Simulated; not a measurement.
```yaml
crystal:
  lattice:
    - [4.25119, 0.00000, 5.21496]
    - [-5.12821, 5.21126, 0.00738]
    - [-5.12821, -5.21126, 0.00738]
  atoms:
    - { symbol: Ge, position: [0.81482, 0.01332, 0.04355] }
    - { symbol: Zr, position: [0.78482, 0.50426, 0.55227] }
    - { symbol: Zr, position: [0.29176, 0.56036, 0.00813] }
    - { symbol: Zr, position: [0.27933, 0.04486, 0.49869] }
    - { symbol: Zr, position: [0.70562, 0.94271, 0.48269] }
    - { symbol: Zr, position: [0.71884, 0.44834, 0.99301] }
    - { symbol: Zr, position: [0.20790, 0.48408, 0.44161] }
    - { symbol: Zr, position: [0.22336, 0.99026, 0.95108] }
    - { symbol: O, position: [0.86030, 0.99321, 0.81385] }
    - { symbol: O, position: [0.86289, 0.49937, 0.30883] }
    - { symbol: O, position: [0.35692, 0.80539, 0.49502] }
    - { symbol: O, position: [0.36942, 0.31307, 0.98382] }
    - { symbol: O, position: [0.03108, 0.37740, 0.10663] }
    - { symbol: O, position: [0.03273, 0.88291, 0.61402] }
    - { symbol: O, position: [0.43094, 0.86732, 0.15486] }
    - { symbol: O, position: [0.46003, 0.37134, 0.63610] }
    - { symbol: O, position: [0.52716, 0.60497, 0.37478] }
    - { symbol: O, position: [0.55967, 0.09710, 0.90881] }
    - { symbol: O, position: [0.93990, 0.11851, 0.34664] }
    - { symbol: O, position: [0.96323, 0.63431, 0.87625] }
    - { symbol: O, position: [0.65609, 0.72287, 0.02247] }
    - { symbol: O, position: [0.63993, 0.18993, 0.51084] }
    - { symbol: O, position: [0.13930, 0.50489, 0.68863] }
    - { symbol: O, position: [0.14396, 0.02921, 0.18744] }
```

These are results of an electronic-structure code, DFT PBEsol, scalar-relativistic, plane waves, PAW, not measurements.

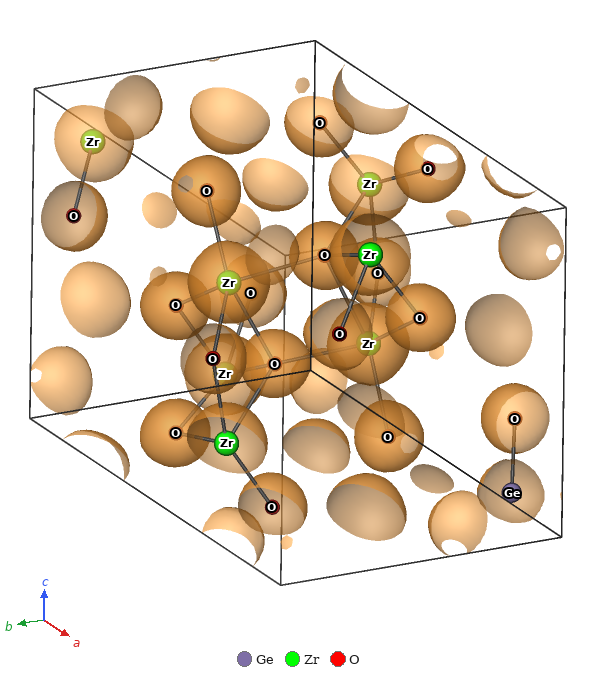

Zr₇GeO₁₆ (cell with a defect). Isosurface of the valence charge density (pseudo) at 1 e/Å³ (orange), seen at an oblique angle. Sticks mark near contacts.

The density is the valence pseudo-density of a PAW calculation; it isn't the true density close to the nuclei.

### How is the density connected at this value?

At this value the density breaks into separate islands; it holds about 70 % of the electrons treated as valence (semicore included). It bridges none of the near contacts. It is pinched off along the sampled Ge–O (1.85 Å), Zr–O (2.01 Å), Ge–O (1.93 Å) and Ge–O (1.98 Å) contacts. On the grid the lowest density along these lines, outside the cores, is 0.84 e/Å³ (Ge–O, 1.85 Å), 0.81 e/Å³ (Zr–O, 2.01 Å), 0.71 e/Å³ (Ge–O, 1.93 Å) and 0.66 e/Å³ (Ge–O, 1.98 Å).

### Metal or insulator at this level of theory?

It is gapped, with a Kohn–Sham gap of 3.5 eV on the k-point mesh, an upper bound to the gap of this method.

Time and hardware: the PBEsol relaxation behind this (24 atoms in its input) took 32 s (wall time) on 8 threads of Arm Neoverse V1, with a peak memory of 0.97 GiB. The command was `dft run input.yaml --threads 8 --pin off --max-ram 16384MiB --backend cpu --events-out ev --progress --plain --runs-dir out`. The host was shared with other jobs. The program was a development build.
